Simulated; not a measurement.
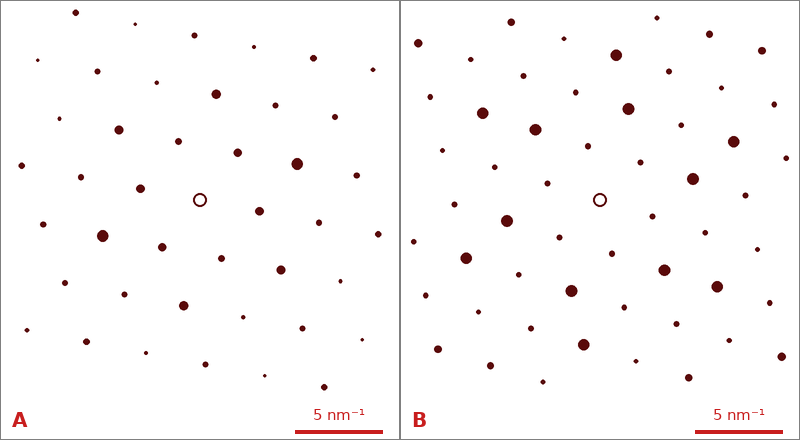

Kinematic electron diffraction patterns (200 kV, B = 0.5 Å², same scale, each along a low-index zone) of two structures of composition SiNi, each relaxed at zero pressure with DFT r2SCAN, scalar-relativistic, plane waves, PAW. The runs are not spin-polarised.

The structures (standard cells):
1. Pnma (No. 62), a = 5.095 Å, b = 3.355 Å, c = 5.569 Å, 8 atoms; started from a database entry (measured or computed)
2. P2_13 (No. 198), a = 4.465 Å, 8 atoms; started from a database entry (measured or computed)

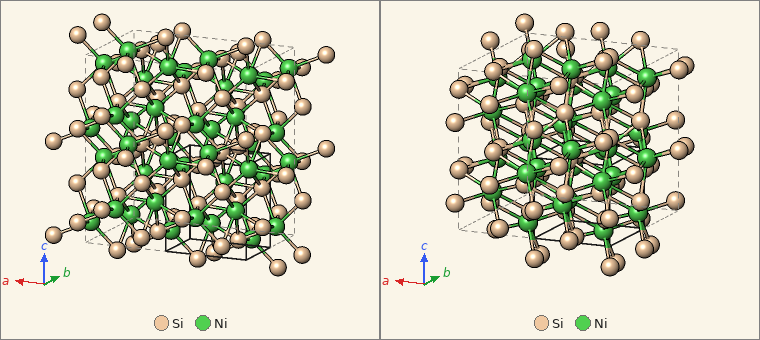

Drawings of the structures 1 to 2, from left to right (each may span several cells).

Question: Which pattern belongs to which structure, and along which zone?

Answer: A is structure 1 along [100]: centred rectangular net of 0 1 -1 at d = 2.87 Å and 0 1 1 at d = 2.87 Å, 62.1° apart (some points of this net are extinct or too weak to see). B is structure 2 along [111] or an equivalent direction: hexagonal net of -1 1 0 at d = 3.16 Å and -1 0 1 at d = 3.16 Å, 60.0° apart.

Question: Which structure lies lowest at this level of theory, and by how much?

Answer: Structure 1 (Pnma, 11.90 Å³ an atom) is the lowest of these; structure 2 (P2_13, 11.13 Å³ an atom) lies about 110 meV an atom higher. These are static energies at 0 K; other structures, not shown, may lie lower still.

Cost: of two timed runs behind this (r2SCAN cell relaxation; inputs of 8 atoms), the shorter took 3.3 min of wall time and the longer 13 min, on one thread of Arm Neoverse V2 or Intel Xeon Platinum 8259CL (Skylake/Cascade Lake). Launch command: `dft run input.yaml --threads 1 --pin off --max-ram 3072MiB --backend cpu --events-out ev --progress --plain --runs-dir out`. The hosts were shared with other jobs. The program was a development build.
